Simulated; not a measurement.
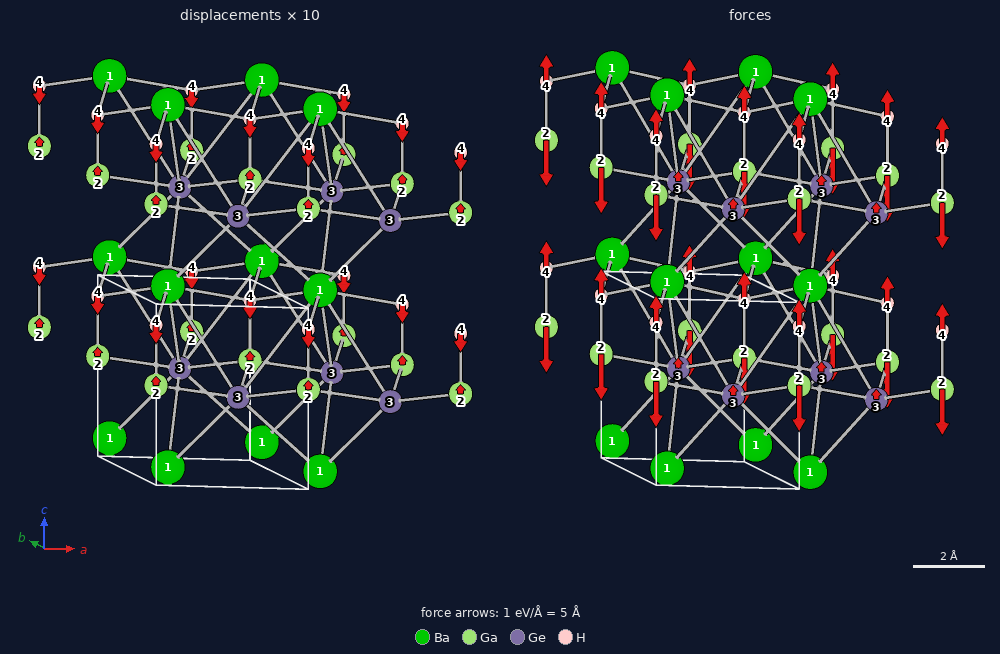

Left: a symmetric starting cell of BaGaGeH, with red arrows for the displacements applied to it (without the part that the change of the cell carries along). Right: the displaced structure with the computed forces. Besides, the cell is strained by +3.0 % along c and −6.0 % across it (volume −9.0 %). The picture is a ball-and-stick view of the cell of the calculation, repeated 2 × 2 × 2 with one cell outlined, seen slightly off an axis.

Theory: DFT PBE, scalar-relativistic, plane waves, PAW. (plane-wave cutoff 420 eV; k-point mesh 12 × 12 × 8; occupations gaussian; smearing width 0.1 eV; no spin polarisation)

**How do the forces relate to the distortion?**

Atoms are displaced by up to 0.06 Å (root mean square over those that move 0.04 Å) relative to the cell: Ga2 0.03 Å along +c, H4 0.06 Å along −c. No relaxation follows. The starting cell wasn't computed here and needn't be at equilibrium, so pressure and forces aren't due to the change alone. The pressure is 6.5 GPa (not all of it need come from the change, since the unchanged cell can be under pressure at this level too). The principal stresses (compression positive) are 1.2 GPa along c and 9.1 GPa across it. The largest force is 0.27 eV/Å, on Ga2, along −c. The forces mostly point back along the displacements (cosine −0.81). Some distances before and after: Ga–Ge 2.585 → 2.448 Å, Ba–H 2.600 → 2.473 Å, Ba–Ge 3.451 → 3.392 Å, Ga–H 1.751 → 1.719 Å. The space group stays P3m1 (No. 156).

Time and hardware: the PBE single point behind this (4 atoms in its input) needed 46 s of wall time on one thread (processor not recorded). The command was `dft run input.yaml --threads 1 --pin off --max-ram 1331MiB --backend cpu --events-out ev --progress --plain --runs-dir out`. The program was a development build.
